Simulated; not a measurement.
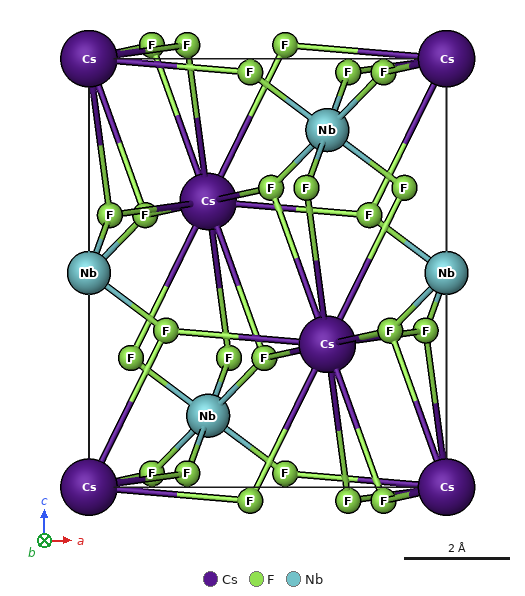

An orthographic ball-and-stick view of the structure, along the b axis. One conventional unit cell is framed, with atoms on its boundary repeated.

The lattice constants are a = 7.866 Å, b = 7.866 Å, c = 8.162 Å, α = 90.00°, β = 90.00°, γ = 120.00°.

The composition is CsNbF$_{6}$.

To which lattice type does it belong?

Answer. Rhombohedral (trigonal R) lattice; the crystal system is trigonal.

What lies around F?

Answer. Two Cs and one Nb (about 3.1 to 3.3 Å to Cs, 1.9 Å to Nb).

Describe the connectivity.

Answer. With all bonds counted the structure is a three-dimensional framework. Leaving out the bonds to Cs, what remains is separate NbF6 groups.

Origin of the cell: a structure as deposited in the Crystallography Open Database. Earlier steps of the study may have refined or changed the cell and positions. An electronic-structure calculation with the program was run on it.

The run behind this (8 atoms in its input) took 2.3 s (wall time) on 2 threads (processor not recorded). The program was a development build.
